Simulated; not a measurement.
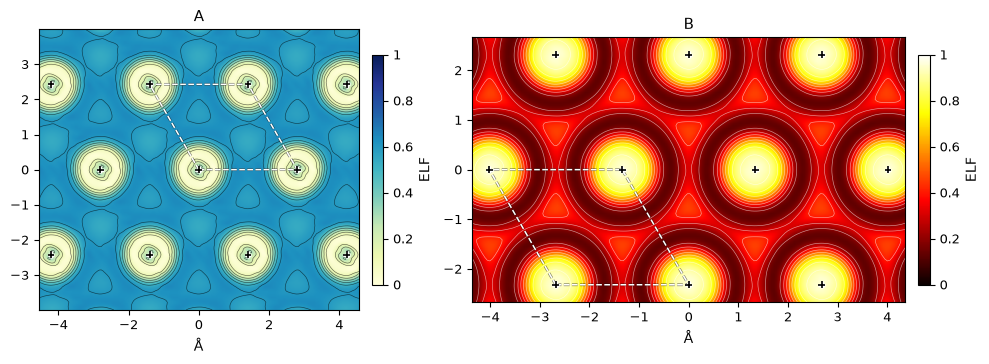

The electron localisation function of 2 systems, each on a plane through atoms (crosses mark nuclei in the plane).

Level of theory: DFT PBE+D3(BJ), scalar-relativistic, plane waves, PAW.

System 1: Cr, the (001) plane of the conventional cell. Space group P6₃/mmc; a cell that goes back to a database of computed crystals (as listed there, or changed since), not necessarily the ambient phase; computed without spin polarisation.

```
Cr
1.0
     2.67763    0.00000    0.00000
    -1.33881    2.31890    0.00000
     0.00000    0.00000    7.46695
Cr
4
Direct
  0.00000 0.00000 0.00000
  0.33333 0.66667 0.25000
  0.00000 0.00000 0.50000
  0.66667 0.33333 0.75000
```

System 2: Al, the (001) plane of the conventional cell. Space group P6₃/mmc; a cell that goes back to a database of computed crystals (as listed there, or changed since), not necessarily the ambient phase.

```yaml
crystal:
  lattice:
    - [2.80382, 0.00000, 0.00000]
    - [-1.40191, 2.42818, 0.00000]
    - [0.00000, 0.00000, 4.67640]
  atoms:
    - { symbol: Al, position: [0.66667, 0.33333, 0.75000] }
    - { symbol: Al, position: [0.33333, 0.66667, 0.25000] }
```

**Match each panel to its system.**

Panel A is system 2, Al: the plane holds Al. Al–Al (2.80 Å): the ELF peaks at about 0.65 between the atoms. Panel B is system 1, Cr: the plane holds Cr. Cr–Cr (2.68 Å): the ELF is about 0.30 at the midpoint.

Run times: of two timed runs behind this (PBE+D3(BJ) cell relaxation; inputs of 2 to 4 atoms), the shorter took 12 s of wall time and the longer 75 s, on one thread of Arm Neoverse V2 or Intel Xeon 6975P-C (Granite Rapids). Launch command: `dft run input.yaml --threads 1 --pin off --max-ram 2560MiB --backend cpu --events-out ev --progress --plain --runs-dir out`. The hosts were shared, so the times are rough. The program was a development build.
